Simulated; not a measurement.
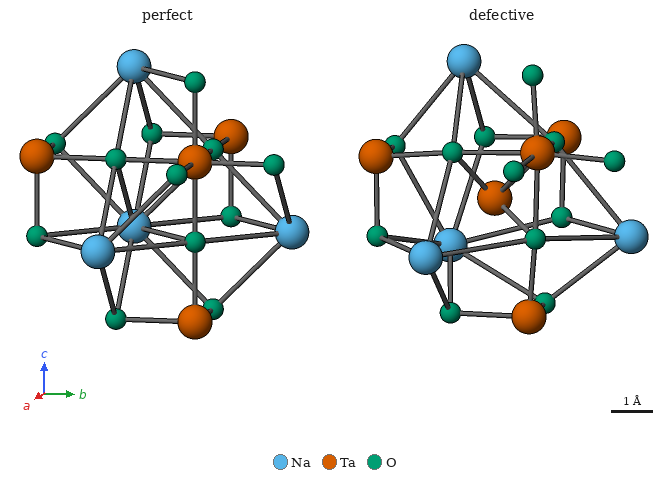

Left: perfect NaTaO3. Right: the same region with one point defect, after relaxing the atoms in a supercell of 40 sites. The picture is a ball-and-stick view of the atoms within 3.8 Å of one point, seen slightly off an axis.

Computed with DFT PBE, scalar-relativistic, plane waves, PAW. (plane-wave cutoff 420 eV; k-point mesh 2 × 2 × 2; occupations gaussian; smearing width 0.01 eV; mesh shifted by (0.5, 0.5, 0.5); collinear spin) The cell is small and the k-mesh coarse, so the numbers are rough. The axes drawn are those of the host's conventional cell.

Which defect is it?

Answer. An extra tantalum atom is put between the host's atoms (an interstitial).

The charge state of the cell is 0.

How does the lattice respond?

Answer. The Ta atom starts with 3 O at 1.72 Å, 1 Ta at 1.72 Å, 1 Na at 1.72 Å around its place and ends with 3 O at 2.02 Å. Of the host's atoms, a sodium atom moves furthest from its site, by 1.01 Å. The Ta atom itself moves 0.21 Å from where it was put. Relaxing the atoms from the host's sites lowers the energy by 22.50 eV. At a tolerance of 0.02 Å the relaxed supercell has space group R3m.

Wall-clock times, where recorded: PBE single point (40 atoms), 2.5 s; PBE relaxation (41 atoms), 3.3 min. They ran on 4 threads of Intel Xeon 6975P-C (Granite Rapids). This isn't a like-for-like benchmark. The machines were shared, so the times are rough. The program was a development build.
